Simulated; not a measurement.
Input file:

```
crystal:
  lattice:
    - [2.1022009521, 2.1022009521, 0.0]
    - [-2.1022009521, 2.1022009521, 0.0]
    - [0.1783776658, 0.1783776658, 4.2044019043]
  atoms:
    - { symbol: Mg, position: [0.0, 0.0, 0.0] }
    - { symbol: Mg, position: [0.5, 0.5, 0.5] }
    - { symbol: O, position: [0.5, 0.5, 0.0] }
    - { symbol: O, position: [0.0, 0.0, 0.5] }
basis:
  ecutwfc: 500
kpoints:
  mp_grid: { grid: [8, 8, 6] }
hamiltonian:
  xc: r2scan
scf:
  occupations: { method: gaussian, width: 0.02 }
output:
  forces: true
  stress: true
  eigenvalues: true
  write_density: true
  write_potential: true
  elf: true
  volumetric_format: npy
```

Launched as:

```sh
dft run input.yaml --threads 1 --pin off --max-ram 2560MiB --backend cpu --events-out ev --progress --plain --runs-dir out
```

Below, planes, directions and counts refer to the conventional cell (a = 5.01 Å, b = 2.97 Å, c = 2.97 Å, α = 90.00°, β = 122.91°, γ = 90.00°).

Space group C2/m; a cell that goes back to a database of computed crystals (as listed there, or changed since), not necessarily the ambient phase.

All numbers below come from DFT r2SCAN, scalar-relativistic, plane waves, PAW.

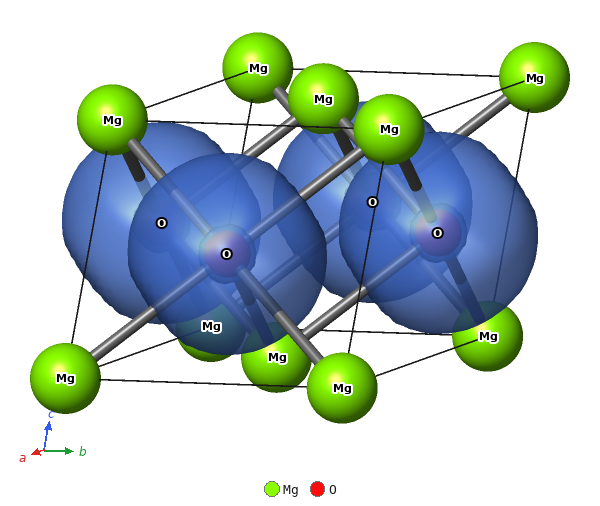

MgO. Isosurface of the electron localisation function at 0.6 (blue), seen slightly off an axis. Core shells and regions of very low density are left out. Sticks mark near contacts.

Core electrons are frozen (PAW), and the valence fields are smoothed inside the atomic spheres.

Q: What do the ELF domains correspond to?

A: At this value the surface marks out two regions wrapped around O (the valence shell of each), counted in one cell of 4 atoms. Regions shared between cells count once.

Values along some short contacts:
Mg–O (2.10 Å): the ELF peaks at about 0.85 in the valence shell of O, 0.6 Å from its nucleus, and is about 0.35 at the midpoint (an ionic contact with no shared pair).

The r2SCAN single point behind this (4 atoms in its input) took 12 s (wall time) on one thread of Intel Xeon Platinum 8259CL (Skylake/Cascade Lake), with a peak memory of 0.49 GiB. The host was shared, and the program was a development build.
